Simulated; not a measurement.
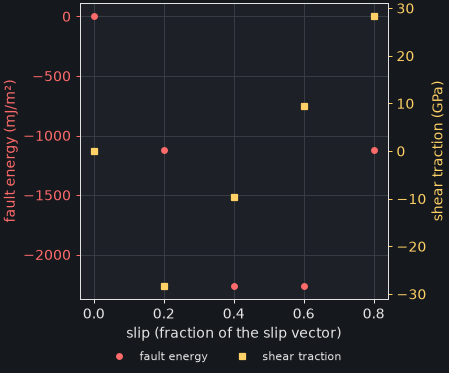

The figure shows the fault energy and shear traction against slip for W₂N, space group P-3m1 (No. 164).

Starting cell:
```yaml
crystal:
  lattice:
    - [-2.83274, 0.00000, 0.00000]
    - [-1.41637, -2.45323, 0.00000]
    - [0.00000, 0.00000, 17.58963]
  atoms:
    - { symbol: W, position: [0.00000, 0.00000, 0.73602] }
    - { symbol: W, position: [0.00000, 0.00000, 0.58428] }
    - { symbol: W, position: [0.33333, 0.33333, 0.92244] }
    - { symbol: W, position: [0.66667, 0.66667, 0.39786] }
    - { symbol: W, position: [0.33333, 0.33333, 0.07757] }
    - { symbol: W, position: [0.66667, 0.66667, 0.24273] }
    - { symbol: N, position: [0.00000, 0.00000, 0.16015] }
    - { symbol: N, position: [0.33333, 0.33333, 0.81054] }
    - { symbol: N, position: [0.66667, 0.66667, 0.50976] }
```

Computed with an electronic-structure code: rigid slide of a crystal across a plane by tilting cell vector c, one fault a cell, unrelaxed, by plane-wave density functional theory with PAW datasets, free energies less that of the undisturbed cell; scalar-relativistic. Level: PBE, no spin polarisation.

```tsv
setting	value
wave cutoff	420 eV
k mesh	16×16×3
occupations	Gaussian
smearing width	0.15 eV
k shift	(0, 0, 0) (mesh steps)
start	relaxed
height of the cut	0 (fraction of cell vector c)
slip vector	(1, 0) (multiples of cell vectors a and b)
```

The points at slip 0.6 and 0.8 follow from computed ones by symmetry.

The point at slip 0.1 is left out of the plot. What does the calculation give there?

```json
{"slip (fraction of the slip vector)": "0.1", "fault energy (mJ/m²)": "-355.1", "shear traction (GPa)": "-22.78"}
```

Caveats: no spin polarisation, a magnetic state may lie lower.

Cost: 4 of the runs behind this (PBE single point; inputs of 9 atoms) needed 22 s to 2.1 min of wall time each, on 2 threads of Arm Neoverse V2. Launch command: `dft run input.yaml --threads 2 --pin off --max-ram 5120MiB --backend cpu --events-out ev --progress --plain --runs-dir out`. The hosts were shared with other jobs. The program was a development build.
